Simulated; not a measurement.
Here is a crystal structure:

```cif
data_structure
_symmetry_space_group_name_H-M 'P 1'
_symmetry_Int_Tables_number 1
_cell_length_a 3.9297
_cell_length_b 3.9297
_cell_length_c 19.1115
_cell_angle_alpha 90.000
_cell_angle_beta 90.000
_cell_angle_gamma 120.000
_cell_volume 255.58
loop_
_atom_site_label
_atom_site_type_symbol
_atom_site_fract_x
_atom_site_fract_y
_atom_site_fract_z
_atom_site_occupancy
Ga1 Ga 0.00000 0.00000 0.60780 1
Ga2 Ga 0.66667 0.33333 0.94375 1
Ga3 Ga 0.33333 0.66667 0.27185 1
Ga4 Ga 0.00000 0.00000 0.10877 1
Ga5 Ga 0.66667 0.33333 0.44472 1
Ga6 Ga 0.33333 0.66667 0.78067 1
P1 P 0.00000 0.00000 0.23231 1
P2 P 0.66667 0.33333 0.56826 1
P3 P 0.33333 0.66667 0.90421 1
As1 As 0.00000 0.00000 0.73604 1
As2 As 0.66667 0.33333 0.06414 1
As3 As 0.33333 0.66667 0.40009 1
```

Q: Describe what this structure looks like.

A: The solid is Ga2AsP. Its lattice is primitive hexagonal, its space group P3m1 (No. 156). There are 12 atoms in the cell: 6 Ga, 3 As, 3 P. Around each P lie four Ga in a tetrahedral arrangement at 2.36 to 2.39 Å. Each As atom has four Ga in a tetrahedral arrangement at 2.30 to 2.45 Å around it. Taking every contact within bonding distance, one finds Ga 4. The bonds build a three-dimensional framework.

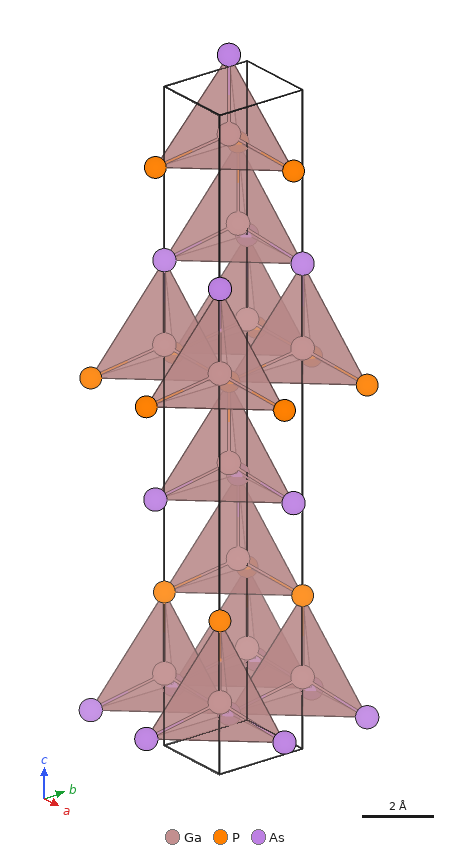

Polyhedral representation of a periodic structure, projected slightly off an axis. The frame is the conventional unit cell; atoms at its boundary are shown with their periodic copies. Some neighbours outside the box are added. Colours: gallium pink, arsenic purple, phosphorus orange.

Origin of the cell: a structure listed in the Materials Project. The crystal was then opened or pressed together across a cut. It was run through an electronic-structure code as a DFT input.

At this level of theory the run's own cell isn't at rest (forces up to 1.4 eV/Å), so its distances can differ from those at equilibrium, the more so the softer the solid.

The r2SCAN single point behind this (12 atoms in its input) needed 28 s on 2 threads of Intel Xeon Platinum 8488C (Sapphire Rapids), with a peak memory of 1.2 GiB. Command: `dft run input.yaml --threads 2 --pin off --max-ram 5120MiB --backend cpu --events-out ev --progress --plain --runs-dir out`. The host was shared, so the time is rough. The program was a development build.
